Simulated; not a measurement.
# TaN: one change and its effect

System: TaN (P6₃mc, 4 atoms in the cell).
Method of run 1: DFT PBE, scalar-relativistic, plane waves, PAW, no spin polarisation.

The structure derives from an entry of the Crystallography Open Database. Text and figures count atoms from 1; the logs count them from 0 in places.

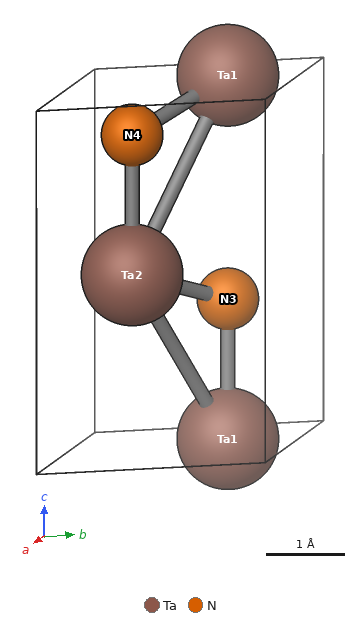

**Figure 1.** The structure (ball-and-stick view of the cell of the calculation, seen slightly off an axis; atoms are numbered from 1 in the order of the input).

Input, run 1:
```yaml
crystal:
  lattice:
    - [3.0500010905, 0.0, 0.0]
    - [-1.5250005453, 2.641378426, 0.0]
    - [0.0, 0.0, 4.7424]
  atoms:
    - { symbol: Ta, position: [0.3333333333, 0.6666666667, 0.0] }
    - { symbol: Ta, position: [0.6666666667, 0.3333333333, 0.5] }
    - { symbol: "N", position: [0.3333333333, 0.6666666667, 0.385] }
    - { symbol: "N", position: [0.6666666667, 0.3333333333, 0.885] }
basis:
  ecutwfc: 420
kpoints:
  mp_grid: { grid: [18, 18, 10] }
hamiltonian:
  xc: pbe
scf:
  occupations: { method: gaussian, width: 0.15 }
output:
  forces: true
  stress: true
  eigenvalues: true
```

Hardware: 1 thread of an x86-64 CPU, shared host.

Output, shortened to warnings, some set-up lines, iterations and results (run 1):
```
Basis set: ecut = 420 eV, 747 PW (Γ), exchange–correlation on 48×48×64 points (8 copies of the dense FFT grid, shifted against one another)
Symmetry: 12 space group operations
k-points: 222 of 3240 (time reversal used)
Initial density: superposition of atomic densities (neutral atoms: chi_scale 0, normalization atom), corrected by the library's trained network
[...]
SCF iter   1: F=—  HF=-20628.656621 eV  |F-HF|=—  |Δ(HF+E_count)|=         —  Δρ=2.66e-2  dr2=2.53e-1  ethr=1.77e-3  ⟨swp⟩=5.0  Hψ=22356  notcnv=0
SCF iter   2: F=—  HF=-20628.592763 eV  |F-HF|=—  |Δ(HF+E_count)|=   6.39e-2  Δρ=7.64e-3  dr2=1.71e-2  ethr=7.03e-4  ⟨swp⟩=2.2  Hψ=8409  notcnv=0  defer=6
SCF iter   3: F=—  HF=-20628.590065 eV  |F-HF|=—  |Δ(HF+E_count)|=   2.70e-3  Δρ=3.41e-3  dr2=2.83e-3  ethr=4.76e-5  ⟨swp⟩=2.0  Hψ=6073  notcnv=0  defer=6
SCF iter   4: F=—  HF=-20628.589821 eV  |F-HF|=—  |Δ(HF+E_count)|=   2.44e-4  Δρ=4.87e-4  dr2=6.95e-5  ethr=7.87e-6  ⟨swp⟩=2.3  Hψ=7243  notcnv=0  defer=6
SCF iter   5: F=—  HF=-20628.590046 eV  |F-HF|=—  |Δ(HF+E_count)|=   2.25e-4  Δρ=1.12e-4  dr2=2.69e-6  ethr=1.93e-7  ⟨swp⟩=2.8  Hψ=8639  notcnv=0  defer=6
SCF iter   6: F=-20628.590045 eV  HF=-20628.590045 eV  |F-HF|=1.96e-8  |Δ(HF+E_count)|=   2.51e-7  Δρ=1.60e-5  dr2=5.85e-8  ethr=2.78e-10  ⟨swp⟩=4.8  Hψ=23830  notcnv=0
SCF 1 converged in 6 iterations: F = -20628.590045 eV  dr2 = 5.85e-8
SCF converged after 6 iterations
Free energy (F): -20628.590045 eV
Harris-Foulkes:  -20628.590045 eV  (|F-HF|=1.96e-8)
Internal energy: -20628.574280 eV  (E = F + TS)
E sigma→0 (E₀):  -20628.582163 eV
Entropy (-TS):   -0.015765 eV (-3.941 meV/atom)
Fermi energy:    23.754469 eV
--- Per-component energies (eV) ---
  E_band       = -13.684155
  E_kinetic    = 1051.849434
  E_local      = -1294.681371  (includes V_loc(G=0)·N_el)
  E_nonlocal   = 136.780509
  E_hartree    = 475.008807
  E_xc         = -571.283418
  E_vxc        = -579.617786  (∫ρ·V_xc dr)
  E_paw        = -17059.155191  (= ΣΔE_a)
  E_vpaw       = -278.029674  (= ΣTr[D̂ρ^β])
  E_aug_tail   = 0.000624  (compensation charges beyond the density's cutoff)
  E_ewald      = -3367.093675
  E_smearing   = -0.015765  (= −TS)
  E_closure    = 0.000000  (closes the sum)
  Σ components = -20628.590045   (vs F -20628.590045, Δ=0.00e0)
--- Forces (eV/Å), atoms counted from 1 ---
  atom   1  Ta     0.00000000    -0.00000000    -0.00694578
  atom   2  Ta     0.00000000     0.00000000    -0.00694578
  atom   3  N     -0.00000000    -0.00000000     0.00702430
  atom   4  N      0.00000000     0.00000000     0.00702430
  max |Σ_I F_I| component: 1.57e-4 eV/Å
--- Stress (GPa, compression-positive) ---
      168.119861       0.000000       0.000000
        0.000000     168.119861      -0.000000
        0.000000       0.000000     164.128360
  P = ⅓ Tr σ = 166.7894 GPa (1667.894 kbar)
```

For run 2 the input was changed thus:
```diff
-    - [0.0, 0.0, 4.7424]
+    - [0.0, 0.0, 4.8412]
```

What does this change do to the results?

With the same functional and potentials, run 2 lies 188.8 meV per atom lower. The pressure goes from 166.79 to 151.15 GPa. The largest force goes from 0.007 to 1.270 eV/Å. The volume per atom goes from 9.55 to 9.75 Å³. The number of SCF iterations is the same. The plane waves at Γ go from 747 to 761.

Output, shortened to warnings, some set-up lines, iterations and results (run 2):
```
Basis set: ecut = 420 eV, 761 PW (Γ), exchange–correlation on 48×48×72 points (8 copies of the dense FFT grid, shifted against one another)
Symmetry: 12 space group operations
k-points: 222 of 3240 (time reversal used)
Initial density: superposition of atomic densities (neutral atoms: chi_scale 0, normalization atom), corrected by the library's trained network
[...]
SCF iter   1: F=—  HF=-20629.407271 eV  |F-HF|=—  |Δ(HF+E_count)|=         —  Δρ=2.55e-2  dr2=2.39e-1  ethr=1.77e-3  ⟨swp⟩=5.0  Hψ=22235  notcnv=0
SCF iter   2: F=—  HF=-20629.347560 eV  |F-HF|=—  |Δ(HF+E_count)|=   5.97e-2  Δρ=7.13e-3  dr2=1.51e-2  ethr=6.63e-4  ⟨swp⟩=2.1  Hψ=8370  notcnv=0  defer=6
SCF iter   3: F=—  HF=-20629.345254 eV  |F-HF|=—  |Δ(HF+E_count)|=   2.31e-3  Δρ=3.21e-3  dr2=2.55e-3  ethr=4.21e-5  ⟨swp⟩=2.0  Hψ=6084  notcnv=0  defer=6
SCF iter   4: F=—  HF=-20629.345073 eV  |F-HF|=—  |Δ(HF+E_count)|=   1.81e-4  Δρ=4.71e-4  dr2=6.68e-5  ethr=7.08e-6  ⟨swp⟩=2.3  Hψ=7125  notcnv=0  defer=6
SCF iter   5: F=—  HF=-20629.345094 eV  |F-HF|=—  |Δ(HF+E_count)|=   2.14e-5  Δρ=1.19e-4  dr2=3.26e-6  ethr=1.86e-7  ⟨swp⟩=2.7  Hψ=8421  notcnv=0  defer=6
SCF iter   6: F=-20629.345094 eV  HF=-20629.345094 eV  |F-HF|=1.47e-8  |Δ(HF+E_count)|=   4.07e-7  Δρ=1.71e-5  dr2=6.87e-8  ethr=2.78e-10  ⟨swp⟩=4.8  Hψ=23963  notcnv=0
SCF 1 converged in 6 iterations: F = -20629.345094 eV  dr2 = 6.87e-8
SCF converged after 6 iterations
Free energy (F): -20629.345094 eV
Harris-Foulkes:  -20629.345094 eV  (|F-HF|=1.47e-8)
Internal energy: -20629.329249 eV  (E = F + TS)
E sigma→0 (E₀):  -20629.337172 eV
Entropy (-TS):   -0.015844 eV (-3.961 meV/atom)
Fermi energy:    23.234918 eV
--- Per-component energies (eV) ---
  E_band       = -30.370716
  E_kinetic    = 1047.777536
  E_local      = -1320.137340  (includes V_loc(G=0)·N_el)
  E_nonlocal   = 135.461451
  E_hartree    = 480.962222
  E_xc         = -570.308933
  E_vxc        = -578.333918  (∫ρ·V_xc dr)
  E_paw        = -17058.337818  (= ΣΔE_a)
  E_vpaw       = -277.059362  (= ΣTr[D̂ρ^β])
  E_aug_tail   = 0.000662  (compensation charges beyond the density's cutoff)
  E_ewald      = -3344.747028
  E_smearing   = -0.015844  (= −TS)
  E_closure    = 0.000000  (closes the sum)
  Σ components = -20629.345094   (vs F -20629.345094, Δ=0.00e0)
--- Forces (eV/Å), atoms counted from 1 ---
  atom   1  Ta    -0.00000000    -0.00000000     1.27027639
  atom   2  Ta     0.00000000     0.00000000     1.27027639
  atom   3  N     -0.00000000    -0.00000000    -1.27019541
  atom   4  N      0.00000000     0.00000000    -1.27019541
  max |Σ_I F_I| component: 1.62e-4 eV/Å
--- Stress (GPa, compression-positive) ---
      156.497574      -0.000000      -0.000000
       -0.000000     156.497574       0.000000
        0.000000       0.000000     140.441027
  P = ⅓ Tr σ = 151.1454 GPa (1511.454 kbar)
```

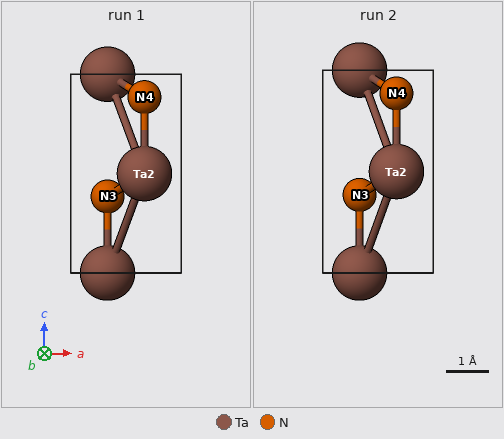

**Figure 2.** The two input geometries at one scale (ball-and-stick view of the cell of the calculation, along the b axis). The atoms keep their places relative to the cell (all moves are under 0.005 Å). Cell: a = b stay at 3.050 Å, c 4.742 → 4.841 Å (+2.1 %). Volume +2.1 %. Among the contacts that change: Ta–Ta 2.954 → 2.993 Å, N–Ta 1.826 → 1.864 Å.

The two runs side by side:

```tsv
quantity	run 1	run 2
outcome	converged	converged
free energy per atom (eV)	−5157.1475	−5157.3363
energy per atom, smearing taken to zero (eV)	−5157.1455	−5157.3343
gap on the mesh (eV)	0.00	0.00
pressure (GPa)	166.79	151.15
volume per atom (Å³)	9.55	9.75
largest force (eV/Å)	0.007	1.270
SCF iterations	6	6
irreducible k-points	222	222
plane waves at Γ	747	761
wall time (shared host)	9.4 s	10 s
```

For both runs: Spin–orbit coupling is left out, which matters for Ta. For run 1: The cell is under a pressure of 167 GPa at this level, so it is not at its volume of zero pressure. For run 2: The cell is under a pressure of 151 GPa at this level, so it is not at its volume of zero pressure.
